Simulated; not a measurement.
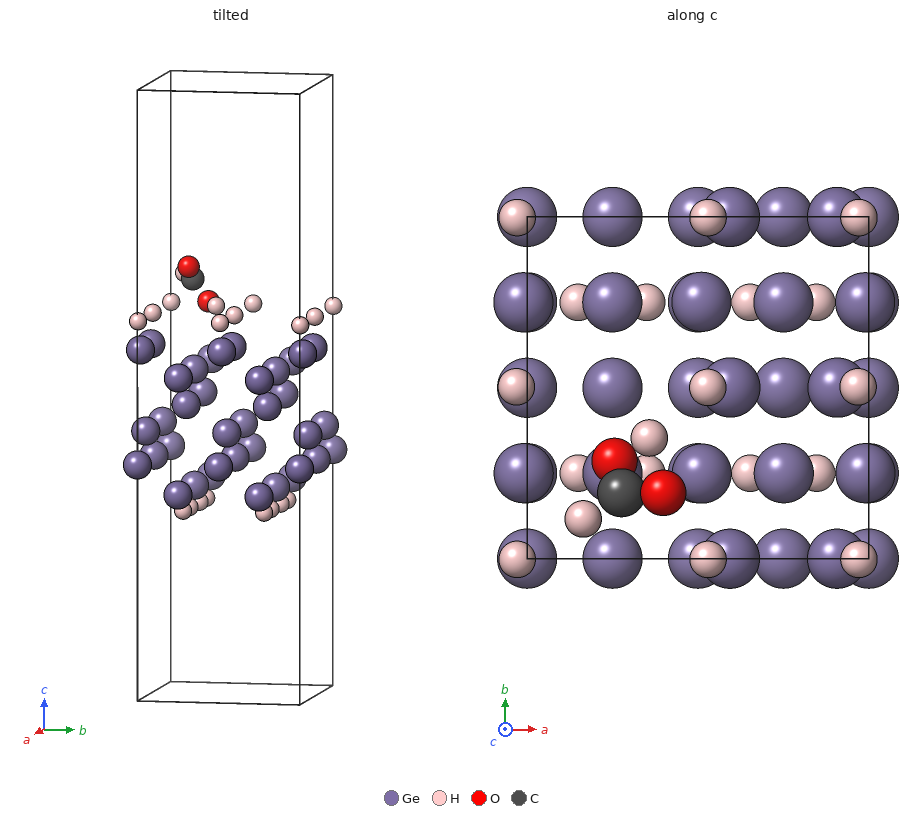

Spheres-only drawing of the structure, looking slightly off an axis and along the c axis. The simulation cell is outlined; an atom on or near a face, edge or corner is repeated at each equivalent position.

The solid is Ge24H14CO2. One cell contains 24 Ge, 14 H, 1 C, 2 O, 41 atoms in all.

Provenance: a structure based on an entry of the Crystallography Open Database, from which, or from its relaxed cell, a slab was cut and an adsorbate added. Earlier steps of the study, as a rule a relaxation of our own, may have changed the cell and positions, so they can lie some per cent off the listed ones. A calculation with the program used it as input.

The PBE+D3(BJ) single point behind this (41 atoms in its input) needed 58 s of wall time on 8 threads of Arm Neoverse V2, with a peak memory of 8.3 GiB. The host was shared, and the program was a development build.
